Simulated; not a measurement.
## NbRu: 7 runs along one coordinate

System: NbRu (Pmm2, 2 atoms in the cell).
Method: DFT PBEsol, scalar-relativistic, plane waves, PAW, no spin polarisation.

The 7 runs differ only in the geometry, by a shift of atoms along one path in a fixed cell. The shift s is measured from run 4: Nb1 moves along the Cartesian direction (1.00, 0.00, 0.00). The structure derives from an entry of the Crystallography Open Database.

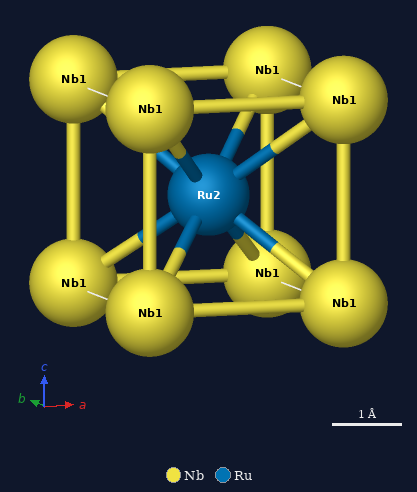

Figure 1. The structure of run 4 (ball-and-stick view of the cell of the calculation, set on other vectors, seen slightly off an axis; atoms are numbered from 1 in the order of the input). An atom can appear more than once, as a periodic image.

### Input of run 4
```yaml
crystal:
  lattice:
    - [3.0, 0.0, 0.0]
    - [0.0, 3.0, 0.0]
    - [0.0, 0.0, 3.38]
  atoms:
    - { symbol: Nb, position: [0.0166666667, 0.0, 0.0] }
    - { symbol: Ru, position: [0.5, 0.5, 0.5] }
basis:
  ecutwfc: 420
kpoints:
  mp_grid: { grid: [16, 16, 14] }
hamiltonian:
  xc: pbesol
scf:
  occupations: { method: gaussian, width: 0.15 }
output:
  forces: true
  stress: true
  eigenvalues: true
```

Command:
```bash
dft run input.yaml --threads 1 --pin off --max-ram 2560MiB --backend cpu --events-out ev --progress --plain --runs-dir out
```

Lattice vectors (Å) and fractional positions of run 4:
```
   3.000000    0.000000    0.000000
   0.000000    3.000000    0.000000
   0.000000    0.000000    3.380000
Nb  0.016667  0.000000  0.000000
Ru  0.500000  0.500000  0.500000
```

Run 5 differs from it as follows:
```diff
-    - { symbol: Nb, position: [0.0166666667, 0.0, 0.0] }
+    - { symbol: Nb, position: [0.025, 0.0, 0.0] }
```

### Results, with one run withheld

| run | shift s of Nb1 (Å) | free energy per atom, from the lowest run given (meV) | pressure (GPa) | force along the path (eV/Å) |
| --- | --- | --- | --- | --- |
| 1 | −0.2500 | 47.43 | 7.29 | 0.940 |
| 2 | −0.1500 | 11.61 | 5.31 | 0.490 |
| 3 | −0.0250 | 0.00 | 4.65 | −0.125 |
| 4 | 0.0000 | 2.34 | 4.78 | −0.249 |
| 5 | 0.0250 | ? | ? | ? |
| 6 | 0.0750 | 18.46 | 5.69 | −0.605 |
| 7 | 0.1000 | 26.72 | 6.15 | −0.717 |

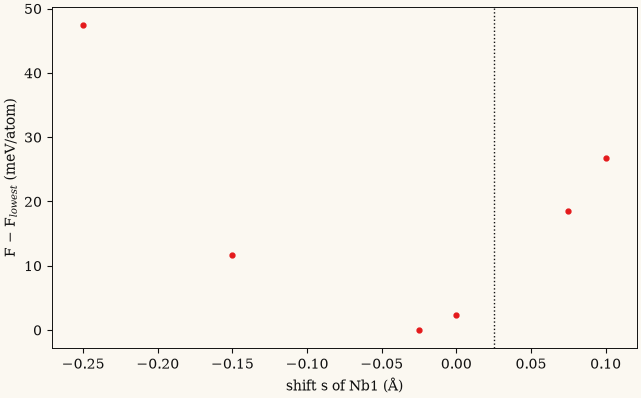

Figure 2. Free energy per atom of the runs given; the dotted line marks run 5.

What should run 5 give?

A cubic polynomial in the coordinate, fitted to the 6 runs given, misses them by at most 0.12 meV per atom. With x = s + 0.0417, it reads F = −0.56958 + 18.456 x + 1217.6 x² + 108.23 x³ (meV per atom). At run 5 it gives 6.11 meV per atom, and the run itself gives 6.22. The slope of the fit gives a force −dF/ds of −0.365 eV/Å along the path (summed over the atoms that move), and the printed forces give −0.371 eV/Å. The fit has its minimum at s = −0.0493 Å.

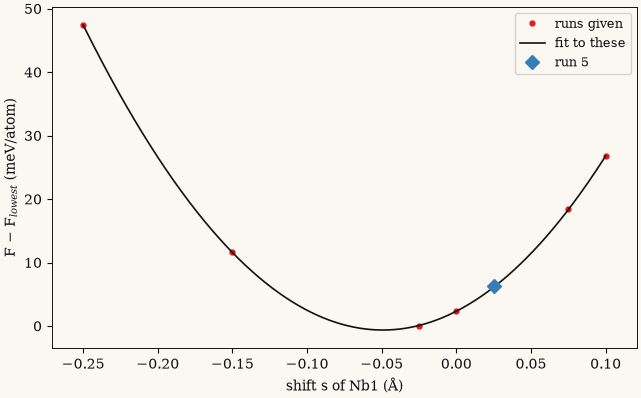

Figure 3. The fit and the withheld run.

### Output, shortened to warnings, some set-up lines, iterations and results (run 5)
```
Basis set: ecut = 420 eV, 595 PW (Γ), exchange–correlation on 48×48×48 points (8 copies of the dense FFT grid, shifted against one another)
Symmetry: 4 space group operations
k-points: 648 of 3584 (time reversal used)
Initial density: superposition of atomic densities (neutral atoms: chi_scale 0, normalization atom), corrected by the library's trained network
[...]
SCF iter   1: F=—  HF=-10312.294582 eV  |F-HF|=—  |Δ(HF+E_count)|=         —  Δρ=6.19e-3  dr2=8.18e-3  ethr=1.77e-3  ⟨swp⟩=5.0  Hψ=49873  notcnv=0
SCF iter   2: F=—  HF=-10312.293419 eV  |F-HF|=—  |Δ(HF+E_count)|=   1.16e-3  Δρ=3.24e-3  dr2=2.44e-3  ethr=2.82e-5  ⟨swp⟩=2.0  Hψ=25653  notcnv=0
SCF iter   3: F=—  HF=-10312.292625 eV  |F-HF|=—  |Δ(HF+E_count)|=   7.95e-4  Δρ=4.41e-4  dr2=6.80e-5  ethr=8.40e-6  ⟨swp⟩=2.6  Hψ=20058  notcnv=0
SCF iter   4: F=—  HF=-10312.292633 eV  |F-HF|=—  |Δ(HF+E_count)|=   8.37e-6  Δρ=1.15e-4  dr2=5.57e-6  ethr=2.35e-7  ⟨swp⟩=2.1  Hψ=17368  notcnv=0
SCF iter   5: F=—  HF=-10312.292632 eV  |F-HF|=—  |Δ(HF+E_count)|=   1.06e-6  Δρ=2.84e-5  dr2=2.86e-7  ethr=1.92e-8  ⟨swp⟩=2.0  Hψ=17118  notcnv=0
SCF iter   6: F=-10312.292632 eV  HF=-10312.292632 eV  |F-HF|=4.42e-10  |Δ(HF+E_count)|=   8.60e-8  Δρ=5.83e-6  dr2=5.06e-9  ethr=3.45e-10  ⟨swp⟩=4.5  Hψ=46209  notcnv=0
SCF 1 converged in 6 iterations: F = -10312.292632 eV  dr2 = 5.06e-9
SCF converged after 6 iterations
Free energy (F): -10312.292632 eV
Harris-Foulkes:  -10312.292632 eV  (|F-HF|=4.42e-10)
Internal energy: -10312.267271 eV  (E = F + TS)
E sigma→0 (E₀):  -10312.279952 eV
Entropy (-TS):   -0.025361 eV (-12.680 meV/atom)
Fermi energy:    21.542479 eV
--- Per-component energies (eV) ---
  E_band       = -116.159799
  E_kinetic    = 912.970948
  E_local      = -2009.495178  (includes V_loc(G=0)·N_el)
  E_nonlocal   = 465.940885
  E_hartree    = 649.734263
  E_xc         = -365.419621
  E_vxc        = -453.091179  (∫ρ·V_xc dr)
  E_paw        = -6417.493409  (= ΣΔE_a)
  E_vpaw       = -331.954838  (= ΣTr[D̂ρ^β])
  E_aug_tail   = -0.000185  (compensation charges beyond the density's cutoff)
  E_ewald      = -3548.946979
  E_core_change = 0.442005  (= ΣΔE_core)
  E_smearing   = -0.025361  (= −TS)
  E_closure    = 0.000000  (closes the sum)
  Σ components = -10312.292632   (vs F -10312.292632, Δ=0.00e0)
--- Forces (eV/Å), atoms counted from 1 ---
  atom   1  Nb    -0.37125115     0.00000000     0.00000000
  atom   2  Ru     0.37129144     0.00000000     0.00000000
  max |Σ_I F_I| component: 4.03e-5 eV/Å
--- Stress (GPa, compression-positive) ---
        5.066789       0.000000       0.000000
        0.000000       5.599139       0.000000
        0.000000       0.000000       4.345268
  P = ⅓ Tr σ = 5.0037 GPa (50.037 kbar)
```

Time and hardware: 7 timed runs behind this (PBEsol single point; inputs of 2 atoms) took 30 to 38 s of wall time each (median 31 s), on one thread of Arm Neoverse V1. The hosts were shared, so the times are rough. The program was a development build.
